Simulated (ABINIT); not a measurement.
CrCuSe₂: hubbard response calculation (part 3 of 3)

Continued. System: CrCuSe₂ (R3m, 4 atoms in the cell). Method: Kohn-Sham DFT of a periodic cell, LDA, DFT+U, JTH PAW LDA v2.0, spin-polarised (ABINIT 10.8.3); cutoff 598.65 eV, 4×4×4 k-mesh, fermi-dirac of 0.05 eV, collinear spins. The structure derives from an entry of the Crystallography Open Database.

Geometry of the input (Å; fractional positions):
```
1.8380  1.0612  6.4567
-1.8380  1.0612  6.4567
0.0000  -2.1223  6.4567
Cu 0.8560  0.8560  0.8560
Se 0.2610  0.2610  0.2610
Se 0.7390  0.7390  0.7390
Cr 0.0000  0.0000  0.0000
```

Log, continued:
```
 ******************************************
 DFT+U Method used: FLL
 ******************************************

================================================================================

--- !BeginCycle
iteration_state: {dtset: 2, }
solver: {iscf: 17, nstep: 120, nline: 2, wfoptalg: 10, }
tolerances: {tolvrs: 1.00E-09, }
...

     iter   Etot(hartree)      deltaE(h)  residm     nres2   difmagsph maxmagsph
 ETOT  1  -304.97171092702    -3.050E+02 1.855E-03 6.072E-02 2.759E+00 2.759E+00
 ETOT  2  -304.97174740646    -3.648E-05 1.697E-03 1.646E-01 9.134E-03 2.750E+00
 ETOT  3  -304.97168228929     6.512E-05 1.619E-03 9.237E-04 6.747E-03 2.757E+00
 ETOT  4  -304.97168646695    -4.178E-06 1.469E-03 7.770E-04 1.842E-04 2.757E+00
 ETOT  5  -304.97168610942     3.575E-07 1.391E-03 5.255E-05 8.950E-05 2.757E+00
 ETOT  6  -304.97168618805    -7.863E-08 1.242E-03 2.885E-05 9.718E-05 2.757E+00
 ETOT  7  -304.97168619500    -6.951E-09 1.146E-03 3.092E-05 8.838E-05 2.757E+00
 ETOT  8  -304.97168618904     5.958E-09 9.999E-04 7.002E-06 5.379E-05 2.757E+00
 ETOT  9  -304.97168618454     4.505E-09 9.110E-04 1.694E-07 3.645E-05 2.757E+00
 ETOT 10  -304.97168618497    -4.304E-10 7.831E-04 2.799E-07 5.242E-06 2.757E+00
 ETOT 11  -304.97168618498    -9.777E-12 7.048E-04 8.975E-08 1.244E-05 2.757E+00
 ETOT 12  -304.97168618499    -1.444E-11 5.978E-04 1.281E-08 2.609E-06 2.757E+00
 ETOT 13  -304.97168618503    -3.507E-11 5.330E-04 1.605E-08 2.050E-06 2.757E+00
 ETOT 14  -304.97168618504    -1.558E-11 4.473E-04 3.454E-09 4.301E-07 2.757E+00
 ETOT 15  -304.97168618505    -8.924E-12 3.957E-04 4.223E-09 8.800E-07 2.757E+00
 ETOT 16  -304.97168618506    -5.230E-12 3.292E-04 8.361E-10 1.008E-06 2.757E+00

 At SCF step   16       nres2   =  8.36E-10 < tolvrs=  1.00E-09 =>converged.

 Cartesian components of stress tensor (hartree/bohr^3)
  sigma(1 1)=  1.61739268E-04  sigma(3 2)=  1.06921823E-11
  sigma(2 2)=  1.61739274E-04  sigma(3 1)= -5.74226957E-12
  sigma(3 3)=  2.51141295E-04  sigma(2 1)= -5.87773046E-13

--- !ResultsGS
iteration_state: {dtset: 2, }
comment   : Summary of ground state results
lattice_vectors:
- [  3.4733166,   2.0053203,  12.2013317, ]
- [ -3.4733166,   2.0053203,  12.2013317, ]
- [  0.0000000,  -4.0106406,  12.2013317, ]
lattice_lengths: [  12.84359,   12.84359,   12.84359, ]
lattice_angles: [ 31.380,  31.380,  31.380, ] # degrees, (23, 13, 12)
lattice_volume:   5.0990187E+02
convergence: {deltae: -5.230E-12, res2:  8.361E-10, residm:  3.292E-04, diffor: null, }
etotal    :  -3.04971686E+02
entropy   :   0.00000000E+00
fermie    :   1.19108001E-01
cartesian_stress_tensor: # hartree/bohr^3
- [  1.61739268E-04,  -5.87773046E-13,  -5.74226957E-12, ]
- [ -5.87773046E-13,   1.61739274E-04,   1.06921823E-11, ]
- [ -5.74226957E-12,   1.06921823E-11,   2.51141295E-04, ]
pressure_GPa:  -5.6353E+00
xred      :
- [  8.5600E-01,   8.5600E-01,   8.5600E-01, Cu]
- [  2.6100E-01,   2.6100E-01,   2.6100E-01, Se]
- [  7.3900E-01,   7.3900E-01,   7.3900E-01, Se]
- [  0.0000E+00,   0.0000E+00,   0.0000E+00, Cr]
cartesian_forces: # hartree/bohr
- [ -1.27041940E-09,   6.87786775E-11,   1.30679114E-02, ]
- [ -1.70507840E-11,  -1.30757324E-10,  -1.14362826E-02, ]
- [  7.93028945E-10,  -6.84031520E-10,  -1.43599036E-02, ]
- [  4.94441241E-10,   7.46010166E-10,   1.27282749E-02, ]
force_length_stats: {min:   1.14362826E-02, max:   1.43599036E-02, mean:   1.28980931E-02, }
...

 Integrated electronic and magnetization densities in atomic spheres:
 ------------------------------------------------------------------------------------------------------------
 Radius=ratsph(iatom), smearing ratsm=  0.0000. Diff(up-dn)=approximate z local magnetic moment.
    Atom    Radius    up_density   dn_density  Total(up+dn)  Diff(up-dn)
    1 Cu   2.00090     8.680562     8.678174     17.358737     0.002388
    2 Se   2.21132     1.995462     2.021945      4.017407    -0.026483
    3 Se   2.21132     1.963953     2.043322      4.007275    -0.079369
    4 Cr   2.10818     7.393361     4.636348     12.029710     2.757013
 ------------------------------------------------------------------------------------------------------------
  Sum:                20.033338    17.379790     37.413128     2.653548
 Total magnetization (from the atomic spheres):                2.653548
 Total magnetization (exact up - dn):                          3.023540

 ---------- DFT+U DATA ---------------------------------------------------

 ====== For Atom     1, occupations for correlated orbitals. lpawu =   2

 Atom   1. Occ. for lpawu and for spin  1 =   4.46020
 Atom   1. Occ. for lpawu and for spin  2 =   4.46368
 => On atom   1,  local Mag. for lpawu is        0.003481

 == Occupation matrix for correlated orbitals:

 Occupation matrix for spin  1
     0.90061   -0.00000   -0.00000    0.00566    0.00000
    -0.00000    0.88857    0.00000    0.00000    0.00566
    -0.00000    0.00000    0.88184    0.00000   -0.00000
     0.00566    0.00000    0.00000    0.88857   -0.00000
     0.00000    0.00566   -0.00000   -0.00000    0.90061

 Occupation matrix for spin  2
     0.90330    0.00000   -0.00000    0.00365   -0.00000
     0.00000    0.89761    0.00000    0.00000    0.00365
    -0.00000    0.00000    0.86188    0.00000   -0.00000
     0.00365    0.00000    0.00000    0.89761   -0.00000
    -0.00000    0.00365   -0.00000   -0.00000    0.90330

 ---------- calculate U, (J) start ----------

 All pawujat  ok and equal to   1
 macro_uj=1 and nspden=2: standard determination of Hubbard U-parameter

*********************************************************************
************************  Linear Response U  ************************

 Info printed for perturbed atom:    1

  Perturbations           Occupations
 --------------- -----------------------------
    alpha [eV]     Unscreened      Screened
 --------------- -----------------------------
   0.0000000000   8.9308540047   8.9308540047
   0.1000000000   8.9215788204   8.9238885706

                    Scalar response functions:
                    Chi0 [eV^-1]:     -0.20612
                    Chi [eV^-1]:      -0.06965

 The scalar U from the two-point regression scheme is   9.50495 eV.
*********************************************************************
*********************************************************************
Note: For more reliable linear regressions of the response
matrices, it is advised that you have more than two points.
See the LRUJ protocol for more information.

 URES      ii    nat       r_max    U(J)[eV]   U_ASA[eV]   U_inf[eV]
 URES       1      1     0.00000     2.37624     2.00017     1.88972
 URES       2      8    22.24570     8.33150     7.01293     6.62567
 URES       3     27    22.24570     9.15337     7.70473     7.27926
 URES       4     64    44.49150     9.35647     7.87569     7.44078
 URES       5    125    44.49150     9.42892     7.93667     7.49839
 URES       6    216    66.73720     9.46095     7.96363     7.52387

 ---------- calculate U, (J) end --------------

================================================================================

 ----iterations are completed or convergence reached----

 Mean square residual over all n,k,spin=   52.031E-08; max=  32.921E-05
 reduced coordinates (array xred) for    4 atoms
       0.856000000000      0.856000000000      0.856000000000
       0.261000000000      0.261000000000      0.261000000000
       0.739000000000      0.739000000000      0.739000000000
       0.000000000000      0.000000000000      0.000000000000
 rms dE/dt=  1.5789E-01; max dE/dt=  1.7519E-01; dE/dt below (all hartree)
    1      -0.159462581325     -0.159462591201     -0.159462584758
    2       0.139521213549      0.139521212381      0.139521213270
    3       0.175193280943      0.175193285402      0.175193280149
    4      -0.155318571718     -0.155318569333     -0.155318564946

 cartesian coordinates (angstrom) at end:
    1      0.00000000000000     0.00000000008560    16.58072000008560
    2     -0.00000000000000     0.00000000002610     5.05557000002610
    3      0.00000000000000     0.00000000007390    14.31443000007390
    4      0.00000000000000     0.00000000000000     0.00000000000000

 cartesian forces (hartree/bohr) at end:
    1     -0.00000000127042     0.00000000006878     0.01306791136093
    2     -0.00000000001705    -0.00000000013076    -0.01143628264952
    3      0.00000000079303    -0.00000000068403    -0.01435990361280
    4      0.00000000049444     0.00000000074601     0.01272827490139
 frms,max,avg= 7.4709141E-03 1.4359904E-02  -1.512E-10  1.815E-10  1.366E-06 h/b

 cartesian forces (eV/Angstrom) at end:
    1     -0.00000006532759     0.00000000353674     0.67197902023223
    2     -0.00000000087679    -0.00000000672381    -0.58807729848074
    3      0.00000004077919    -0.00000003517431    -0.73841593303183
    4      0.00000002542519     0.00000003836139     0.65451421128035
 frms,max,avg= 3.8416985E-01 7.3841593E-01  -7.774E-09  9.331E-09  7.023E-05 e/A
 length scales=  1.000000000000  1.000000000000  1.000000000000 bohr
              =  0.529177210544  0.529177210544  0.529177210544 angstroms
 Fermi (or HOMO) energy (hartree) =   0.11911   Average Vxc (hartree)=  -0.39475
 Magnetization (Bohr magneton)=  3.02353746E+00
 Total spin up =  2.40117687E+01   Total spin down =  2.09882313E+01
 Eigenvalues (hartree) for nkpt=  36  k points, SPIN UP:
 kpt#   1, nband= 28, wtk=  0.01563, kpt=  0.0000  0.0000  0.0000 (reduced coord)
  -3.97887   -2.53683   -2.43338   -2.42764   -2.42764   -1.49700   -1.49602   -1.49602
  -0.42355   -0.36936   -0.12491   -0.02287   -0.02287   -0.01369    0.01272    0.01272
   0.02923    0.02923    0.06290    0.06307    0.06307    0.10267    0.11986    0.11986
   0.18081    0.18081    0.18946    0.28521
      occupation numbers for kpt#   1
   1.00000    1.00000    1.00000    1.00000    1.00000    1.00000    1.00000    1.00000
   1.00000    1.00000    1.00000    1.00000    1.00000    1.00000    1.00000    1.00000
   1.00000    1.00000    1.00000    1.00000    1.00000    0.99987    0.39946    0.39946
   0.00000    0.00000    0.00000    0.00000
 prteigrs : prtvol=0 or 1, do not print more k-points.

 Eigenvalues (hartree) for nkpt=  36  k points, SPIN DOWN:
 kpt#   1, nband= 28, wtk=  0.01563, kpt=  0.0000  0.0000  0.0000 (reduced coord)
  -3.97895   -2.43292   -2.43129   -2.42798   -2.42798   -1.39597   -1.39220   -1.39220
  -0.42101   -0.36971   -0.11658   -0.01124   -0.00888   -0.00888    0.02090    0.02090
   0.03988    0.03988    0.09103    0.12063    0.12063    0.14973    0.14973    0.15481
   0.19869    0.22474    0.22474    0.29471
      occupation numbers for kpt#   1
   1.00000    1.00000    1.00000    1.00000    1.00000    1.00000    1.00000    1.00000
   1.00000    1.00000    1.00000    1.00000    1.00000    1.00000    1.00000    1.00000
   1.00000    1.00000    1.00000    0.30451    0.30451    0.00000    0.00000    0.00000
   0.00000    0.00000    0.00000    0.00000
 prteigrs : prtvol=0 or 1, do not print more k-points.

--- !EnergyTerms
iteration_state     : {dtset: 2, }
comment             : Components of total free energy in Hartree
kinetic             :  3.29194223641734E+01
hartree             :  9.69250341279386E+01
xc                  : -1.98528607761770E+01
Ewald energy        : -1.57355117578019E+02
psp_core            :  1.09811738324028E+01
local_psp           : -2.37840045371444E+02
PAW spherical_terms : -3.07817610550544E+01
internal            : -3.05004154456179E+02
'-kT*entropy'       : -3.27446568913878E-04
total_energy        : -3.05004481902748E+02
total_energy_eV     : -8.29959476381100E+03
...

--- !EnergyTermsDC
iteration_state     : {dtset: 2, }
comment             : '"Double-counting" decomposition of free energy'
band_energy         : -3.73793546681015E+01
Ewald energy        : -1.57355117578019E+02
psp_core            :  1.09811738324028E+01
xc_dc               : -1.00055878114898E+02
PAW spherical_terms : -2.11621822098746E+01
internal            : -3.04971358738489E+02
'-kT*entropy'       : -3.27446568913878E-04
total_energy_dc     : -3.04971686185058E+02
total_energy_dc_eV  : -8.29870234686973E+03
...

--- !EnergyTermsWithPAWCore
iteration_state     : {dtset: 2, }
comment             : 'Components of total free energy, including PAW core contributions'
Total energy        : -7.55521972913208E+03
Total energy DC     : -7.55518693341439E+03
Total energy (eV)   : -2.05588002222669E+05
Total energy DC (eV): -2.05587109805728E+05
...

 Cartesian components of stress tensor (hartree/bohr^3)
  sigma(1 1)=  1.61739268E-04  sigma(3 2)=  1.06921823E-11
  sigma(2 2)=  1.61739274E-04  sigma(3 1)= -5.74226957E-12
  sigma(3 3)=  2.51141295E-04  sigma(2 1)= -5.87773046E-13

-Cartesian components of stress tensor (GPa)         [Pressure= -5.6353E+00 GPa]
- sigma(1 1)=  4.75853355E+00  sigma(3 2)=  3.14574864E-07
- sigma(2 2)=  4.75853374E+00  sigma(3 1)= -1.68943403E-07
- sigma(3 3)=  7.38883200E+00  sigma(2 1)= -1.72928800E-08

== END DATASET(S) ==============================================================
================================================================================

 -outvars: echo values of variables after computation  --------
            acell      1.0000000000E+00  1.0000000000E+00  1.0000000000E+00 Bohr
           etotal1    -3.0503732671E+02
           etotal2    -3.0497168619E+02
            fcart1     2.2861732911E-10  4.6430252982E-10  1.2986980477E-02
                       1.3185103161E-10 -1.3543255547E-10 -1.1053396898E-02
                      -3.0088411766E-10 -1.2099376983E-10 -1.4715934430E-02
                      -5.9584243060E-11 -2.0787620453E-10  1.2782350852E-02
            fcart2    -1.2704194022E-09  6.8778677534E-11  1.3067911361E-02
                      -1.7050783988E-11 -1.3075732410E-10 -1.1436282650E-02
                       7.9302894515E-10 -6.8403151954E-10 -1.4359903613E-02
                       4.9444124104E-10  7.4601016611E-10  1.2728274901E-02
            rprim      3.4733166194E+00  2.0053202853E+00  1.2201331686E+01
                      -3.4733166194E+00  2.0053202853E+00  1.2201331686E+01
                       0.0000000000E+00 -4.0106405703E+00  1.2201331686E+01
           strten1     1.6017201431E-04  1.6017201072E-04  2.4644678467E-04
                      -9.2359755200E-12 -4.2853265156E-12 -2.0459352408E-12
           strten2     1.6173926783E-04  1.6173927438E-04  2.5114129523E-04
                       1.0692182301E-11 -5.7422695699E-12 -5.8777304596E-13
           xangst      1.1084682235E-16  8.5599895742E-11  1.6580720000E+01
                      -6.0516774256E-18  2.6099994879E-11  5.0555700000E+00
                       3.1527548774E-16  7.3900007510E-11  1.4314430000E+01
                       0.0000000000E+00  0.0000000000E+00  0.0000000000E+00
             xred      8.5600000000E-01  8.5600000000E-01  8.5600000000E-01
                       2.6100000000E-01  2.6100000000E-01  2.6100000000E-01
                       7.3900000000E-01  7.3900000000E-01  7.3900000000E-01
                       0.0000000000E+00  0.0000000000E+00  0.0000000000E+00
 Calculation completed.
```

File lruj.log:
```
.Version 10.8.3 of LRUJ
--------------------------------------------------------|---------------------------------------
 Linear:        -0.2013474    -0.0694657     9.4290538  |    0.0002753    0.0000109    0.0071553
*************************************************************************************************
*************************************************************************************************
```

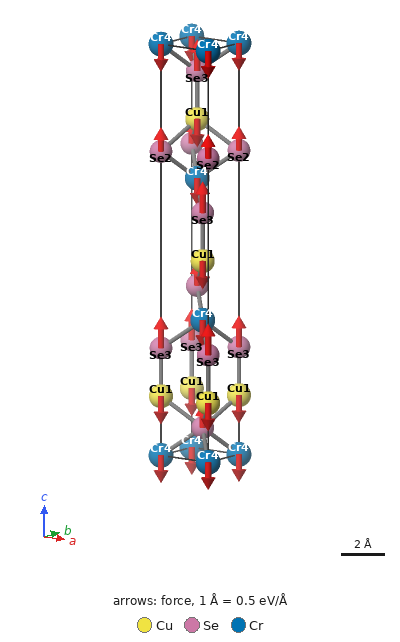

Figure 1. Forces on the atoms as red arrows (ball-and-stick view of the cell 3 times as large as that of the calculation, set on its symmetry axes, seen slightly off an axis; atoms are numbered from 1 in the order of the input). The largest act on Se3 (0.75 eV/Å); Cu1 (0.67 eV/Å); Cr4 (0.66 eV/Å); Se2 (0.58 eV/Å). 

Cost: the ABINIT run behind this (4 atoms in its input) needed 27 min (wall time) on one thread of Arm Neoverse V1. The host was shared with other jobs.
